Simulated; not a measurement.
Sn15O32 (charge −1): single-point calculation (part 3 of 3)

Sn15O32 (defect cell, 47 atoms in the cell, total charge −1); DFT PBE, scalar-relativistic, plane waves, PAW, spin-polarised; cutoff 420 eV, 2×2×2 k-mesh, Gaussian smearing of 0.05 eV, collinear spins. The structure derives from a Materials Project entry.

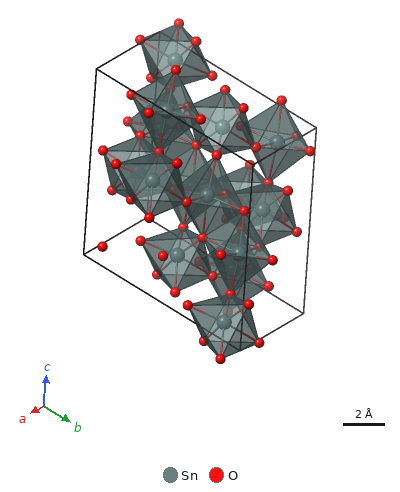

The input geometry (polyhedral view of the cell of the calculation, seen slightly off an axis; polyhedra are completed across the faces of the cell). An atom can appear more than once, as a periodic image.

## Output, continued
```
  k-point 2 ↑: bands = ["-12.2034", "-12.2003", "-12.1761", "-12.1738", "-12.0804", "-12.0444", "-12.0078", "-12.0065", "-11.9078", "-11.8834", "-11.8499", "-11.8350", "-11.7931", "-11.7844", "-11.7753", "-11.7351", "-11.6756", "-11.6520", "-11.5810", "-11.5296", "-11.5221", "-11.4989", "-11.4290", "-11.4104", "-11.3895", "-11.3841", "-11.3762", "-11.3680", "-11.3589", "-11.3573", "-11.3457", "-11.3358", "-11.3308", "-11.3238", "-11.2922", "-11.2885", "-11.2811", "-11.2807", "-11.2734", "-11.2641",
      "-11.2589", "-11.2541", "-11.2518", "-11.2447", "-11.2425", "-11.2406", "-11.2352", "-11.2173", "-11.2075", "-11.1908", "-11.1880", "-11.1819", "-11.1772", "-11.1649", "-11.1581", "-11.1393", "-11.1362", "-11.1133", "-11.1095", "-11.0935", "-11.0883", "-11.0687", "-11.0578", "-11.0527", "-11.0495", "-11.0415", "-11.0371", "-11.0222", "-11.0172", "-11.0091", "-10.9928", "-10.9561", "-10.9477", "-10.9433", "-10.9356", "-9.7878", "-9.7258", "-9.2563", "-9.1166", "-9.1128",
      "-8.9307", "-8.6944", "-8.6092", "-8.4468", "-8.4040", "-8.3499", "-8.3154", "-7.9773", "-7.9703", "-7.9138", "-7.9065", "-7.7687", "-7.7567", "-7.6268", "-7.5672", "-7.5018", "-7.3271", "-7.2061", "-7.1631", "-7.0687", "-6.9510", "-6.9003", "-6.8397", "-6.7451", "-6.6620", "-6.5991", "-6.5210", "1.2623", "1.3649", "1.3884", "1.4146", "1.6426", "1.7509", "1.7673", "1.8470", "2.0833", "2.4254", "2.4763", "3.2335", "3.2841",
      "3.3749", "3.3882", "3.8930", "3.9654", "4.0198", "4.0848", "4.2193", "4.3430", "4.3545", "4.4972", "4.5389", "4.6126", "4.7602", "4.8195", "4.8931", "5.0324", "5.1365", "5.2110", "5.2280", "5.2659", "5.3396", "5.4552", "5.4721", "5.5239", "5.5258", "5.6203", "5.7903", "5.8747", "5.9162", "5.9778", "6.0433", "6.0884", "6.2010", "6.2330", "6.2818", "6.3890", "6.4085", "6.4942", "6.5821", "6.6969",
      "6.7545", "6.7690", "6.8105", "7.0411", "7.0484", "7.1399", "7.1573", "7.2061", "7.2081", "7.2518", "7.2856", "7.3142", "7.4108", "7.4858", "7.5343", "7.5540", "7.5865", "7.5875", "7.6361", "7.6421", "7.6463", "7.6665", "7.7268", "7.7296", "7.8266", "7.8466", "7.8920", "7.9217", "7.9794", "8.0179", "8.0606", "8.1076", "8.1113", "8.1829", "8.2266", "8.2711", "8.3080", "8.3392", "8.3671", "8.3925",
      "8.4200", "8.4565", "8.5787", "11.8593", "12.0980", "12.8669", "13.2199", "13.4872", "13.4895", "13.6692", "13.7815", "14.4135", "14.5384", "14.5464", "14.5946", "14.6322", "14.6990", "14.8060", "15.9999", "16.1850", "16.3808", "16.5913", "16.6404", "16.7761", "16.8603", "16.9708", "17.1383", "17.1934", "17.7862", "17.7964", "17.8961", "17.9751", "18.0199", "18.0641", "18.1255", "18.4869", "18.7638", "18.8402", "18.9326", "19.0219",
      "19.0289", "19.1123", "19.2409", "19.3187", "19.3335", "19.4315", "19.5660", "19.5891", "19.6752", "19.7149", "19.8571"]
  k-point 7 ↓: bands = ["-12.2397", "-12.2285", "-12.1335", "-12.0694", "-12.0497", "-12.0151", "-12.0131", "-11.9739", "-11.9723", "-11.9154", "-11.8891", "-11.8306", "-11.8102", "-11.7813", "-11.7384", "-11.7041", "-11.6748", "-11.5808", "-11.5594", "-11.5381", "-11.4681", "-11.4559", "-11.4513", "-11.4464", "-11.4268", "-11.3845", "-11.3744", "-11.3670", "-11.3583", "-11.3369", "-11.3208", "-11.3198", "-11.3114", "-11.2974", "-11.2958", "-11.2886", "-11.2823", "-11.2773", "-11.2728", "-11.2621",
      "-11.2608", "-11.2495", "-11.2494", "-11.2478", "-11.2386", "-11.2333", "-11.2240", "-11.2168", "-11.1990", "-11.1889", "-11.1863", "-11.1817", "-11.1703", "-11.1681", "-11.1632", "-11.1374", "-11.1286", "-11.1128", "-11.1108", "-11.0906", "-11.0873", "-11.0680", "-11.0638", "-11.0532", "-11.0500", "-11.0428", "-11.0383", "-11.0237", "-11.0185", "-11.0054", "-10.9979", "-10.9567", "-10.9474", "-10.9448", "-10.9375", "-9.6215", "-9.5672", "-9.4190", "-9.4176", "-9.3183",
      "-8.9287", "-8.4766", "-8.4526", "-8.3514", "-8.3139", "-8.2173", "-8.0272", "-7.9132", "-7.7638", "-7.6557", "-7.5202", "-7.4895", "-7.4760", "-7.4737", "-7.4453", "-7.3276", "-7.2995", "-7.2714", "-7.1260", "-7.0646", "-6.9565", "-6.7418", "-6.6191", "-6.4766", "-6.4608", "-6.3670", "-6.1539", "1.0383", "1.1493", "1.2156", "1.2391", "1.3602", "1.7601", "2.4327", "2.4508", "2.4890", "2.5701", "2.7436", "3.1602", "3.6126",
      "3.6968", "3.7628", "3.9476", "3.9807", "4.2813", "4.3267", "4.4083", "4.4108", "4.4644", "4.4986", "4.5439", "4.6395", "4.6428", "4.6736", "4.6843", "4.7194", "4.7541", "4.8063", "4.8343", "4.9553", "4.9622", "5.1959", "5.2691", "5.2954", "5.3943", "5.5967", "5.7955", "5.9270", "5.9670", "6.0687", "6.3447", "6.4916", "6.5818", "6.5835", "6.6840", "6.7201", "6.7445", "6.7779", "6.8715", "6.9393",
      "6.9678", "7.0312", "7.0673", "7.0840", "7.1987", "7.2511", "7.3414", "7.3454", "7.3960", "7.4215", "7.4471", "7.4744", "7.5047", "7.5122", "7.5562", "7.5653", "7.5944", "7.6899", "7.7129", "7.7294", "7.7430", "7.7816", "7.8007", "7.8868", "7.8915", "8.0525", "8.1146", "8.1586", "8.1650", "8.1934", "8.2227", "8.2564", "8.3192", "8.3357", "8.4576", "8.6083", "8.6708", "8.6884", "8.9979", "9.0041",
      "9.0796", "9.1595", "9.1855", "12.6037", "12.6696", "12.8821", "12.9930", "13.1093", "13.3238", "13.7626", "13.8211", "13.9227", "13.9993", "14.0767", "14.4369", "14.8464", "15.1235", "15.3489", "16.3163", "16.3307", "16.8388", "16.8527", "17.0761", "17.1250", "17.1485", "17.1673", "17.2284", "17.2377", "17.4085", "17.4602", "17.5507", "17.6465", "17.9097", "18.1612", "18.1900", "18.2798", "18.2977", "18.4447", "18.6277", "18.7279",
      "19.0192", "19.0913", "19.3801", "19.4630", "19.5276", "19.5932", "19.7239", "19.9159", "19.9889", "20.0408", "20.1050"]
--- Löwdin populations: 47 sites ---
  site symbol       q [e]    m [muB]
     0     Sn     12.2909    -0.0014
     1     Sn     12.2849    -0.0022
     2     Sn     12.2801    -0.0046
     3     Sn     12.2972    -0.0126
     4     Sn     12.2872    -0.0103
     5     Sn     12.2972    -0.0125
     6     Sn     12.2876    -0.0099
     7     Sn     12.2868    -0.0050
     8     Sn     12.2872    -0.0051
     9     Sn     12.2913    -0.0157
    10     Sn     12.2914    -0.0154
    11     Sn     12.2894    -0.0117
    12     Sn     12.2945    -0.0110
    13     Sn     12.2941    -0.0111
    14     Sn     12.2893    -0.0115
    15      O      6.6554     0.3743
    16      O      6.8061     0.0147
    17      O      6.8118     0.0068
    18      O      6.8023     0.0186
    19      O      6.5910     0.5015
    20      O      6.8109     0.0016
    21      O      6.8110     0.0053
    22      O      6.7976     0.0324
    23      O      6.5880     0.5088
    24      O      6.8110     0.0016
    25      O      6.8110     0.0054
    26      O      6.7979     0.0320
    27      O      6.8023     0.0190
    28      O      6.8118     0.0067
    29      O      6.8057     0.0161
    30      O      6.6641     0.3540
    31      O      6.6076     0.4606
    32      O      6.8086     0.0106
    33      O      6.8068     0.0178
    34      O      6.7850     0.0511
    35      O      6.8052     0.0232
    36      O      6.7861     0.0341
    37      O      6.8102     0.0139
    38      O      6.8052     0.0152
    39      O      6.7865     0.0330
    40      O      6.8052     0.0232
    41      O      6.8052     0.0153
    42      O      6.8100     0.0141
    43      O      6.8067     0.0177
    44      O      6.7828     0.0558
    45      O      6.6087     0.4571
    46      O      6.8087     0.0109
  spilling = 0.005073 (of n_electrons = 403.000000)
--- Bader charges: 47 sites ---
  site symbol  charge [e]  shift [e]    m [muB]
     0     Sn      2.4688     0.0148    -0.0004
     1     Sn      2.4743     0.0153    -0.0009
     2     Sn      2.4755     0.0149    -0.0016
     3     Sn      2.4499     0.0148    -0.0049
     4     Sn      2.4624     0.0152    -0.0039
     5     Sn      2.4498     0.0148    -0.0049
     6     Sn      2.4620     0.0151    -0.0038
     7     Sn      2.4728     0.0150    -0.0019
     8     Sn      2.4724     0.0150    -0.0019
     9     Sn      2.4624     0.0148    -0.0063
    10     Sn      2.4626     0.0149    -0.0061
    11     Sn      2.4619     0.0148    -0.0032
    12     Sn      2.4515     0.0146    -0.0052
    13     Sn      2.4519     0.0146    -0.0053
    14     Sn      2.4619     0.0148    -0.0031
    15      O     -0.9837     0.0062     0.3623
    16      O     -1.2481     0.0073     0.0140
    17      O     -1.2543     0.0076     0.0063
    18      O     -1.2440     0.0072     0.0184
    19      O     -0.8908     0.0050     0.4866
    20      O     -1.2523     0.0073     0.0012
    21      O     -1.2527     0.0074     0.0047
    22      O     -1.2345     0.0075     0.0316
    23      O     -0.8870     0.0049     0.4936
    24      O     -1.2523     0.0073     0.0012
    25      O     -1.2525     0.0074     0.0048
    26      O     -1.2350     0.0075     0.0312
    27      O     -1.2438     0.0072     0.0187
    28      O     -1.2542     0.0076     0.0061
    29      O     -1.2474     0.0073     0.0154
    30      O     -0.9950     0.0063     0.3427
    31      O     -0.9292     0.0059     0.4486
    32      O     -1.2482     0.0070     0.0099
    33      O     -1.2484     0.0073     0.0175
    34      O     -1.2212     0.0073     0.0492
    35      O     -1.2463     0.0073     0.0228
    36      O     -1.2200     0.0071     0.0328
    37      O     -1.2485     0.0068     0.0124
    38      O     -1.2451     0.0076     0.0137
    39      O     -1.2207     0.0071     0.0317
    40      O     -1.2463     0.0073     0.0228
    41      O     -1.2450     0.0076     0.0138
    42      O     -1.2482     0.0068     0.0126
    43      O     -1.2483     0.0073     0.0173
    44      O     -1.2182     0.0072     0.0538
    45      O     -0.9307     0.0059     0.4452
    46      O     -1.2484     0.0070     0.0102
  estimated error of the sums over rays = 6.4e-4 e
```

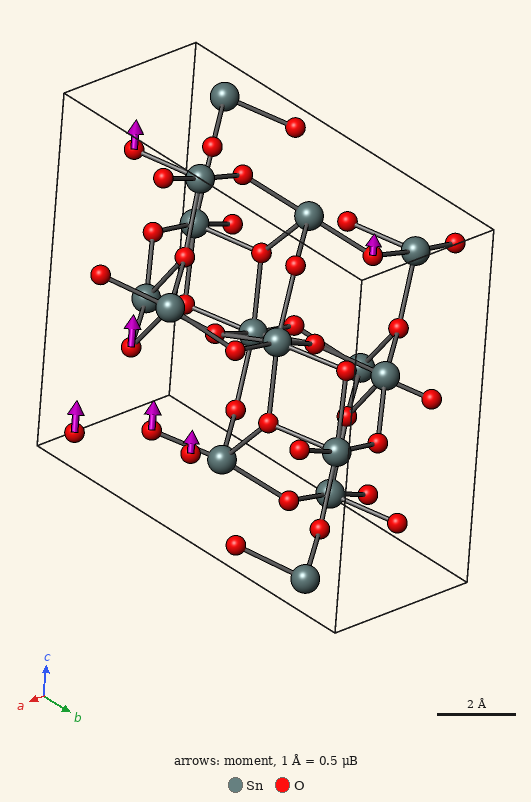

Magnetic moments of the sites as pink arrows (ball-and-stick view of the cell of the calculation, seen slightly off an axis); small moments hardly show. The run is collinear, so the axis drawn is arbitrary. Site moments: O20, O24 (0.43 μB); O32, O46 (0.40 μB); O16 (0.31 μB); O31 (0.30 μB); O45 (0.05 μB). They are counted near the atoms and needn't add up to the moment of the cell. Atoms are counted from 1 in the order of the input.

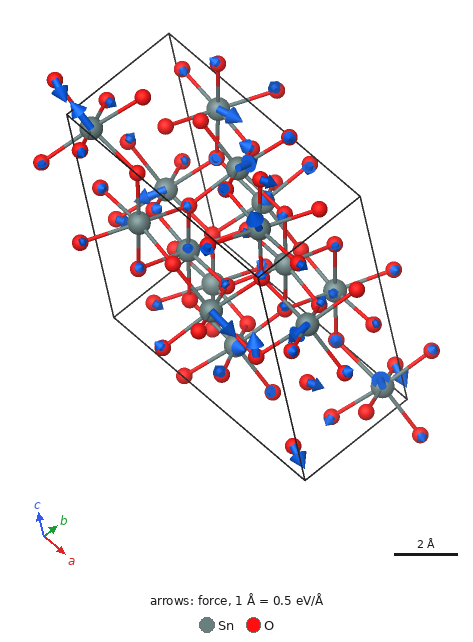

Forces on the atoms as blue arrows (ball-and-stick view of the cell of the calculation, seen slightly off an axis; bonded neighbours outside the cell are drawn too); the smallest are left out. The largest act on Sn4 (0.60 eV/Å); Sn6 (0.57 eV/Å); Sn5 (0.56 eV/Å); Sn7 (0.54 eV/Å), among others. Atoms are counted from 1 in the order of the input and aren't labelled in the picture. The geometry is not a stationary point of this energy.

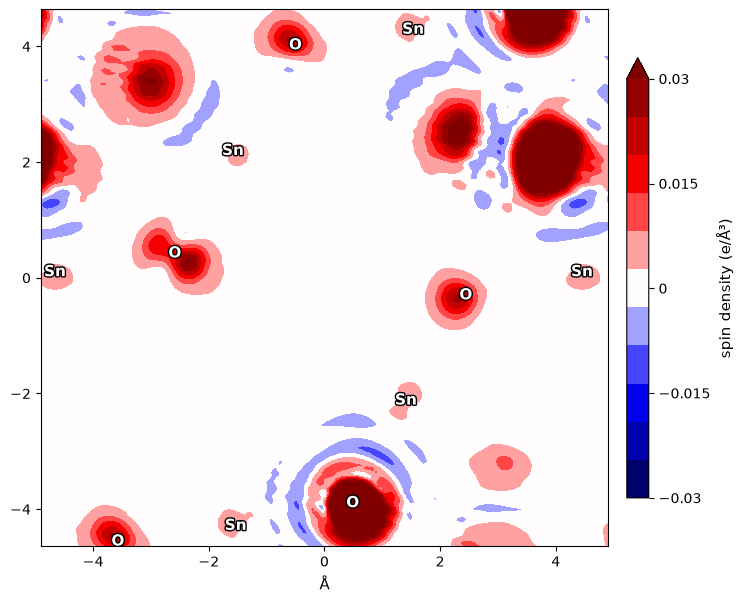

Spin density (up minus down) on the (11̄0) plane of the calculation cell. The cell of the calculation (47 atoms) carries 3.0 μB net. The plotted fields are those of the smooth pseudo-waves, so they aren't physical inside the PAW spheres.

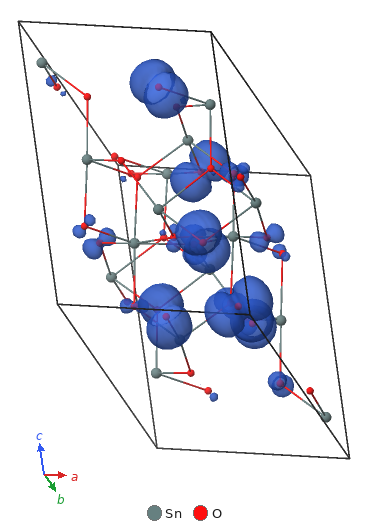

Isosurfaces of the spin density (up minus down) at +0.03 (blue) and −0.03 e/Å³ (red), seen at an oblique angle. Sticks mark near contacts. The outline is the calculation cell. The cell of the calculation (47 atoms) carries 3.0 μB net. Only one sign reaches the isovalue.

Cost: the run behind this (47 atoms in its input) took 5.5 min (wall time) on 4 threads of AMD EPYC 7R43 (Zen 3), with a peak memory of 3.8 GiB. Command: `dft run input.yaml --threads 4 --pin off --max-ram 10240MiB --backend cpu --events-out ev --progress --plain --runs-dir out`. The host was shared with other jobs. The program was a development build.
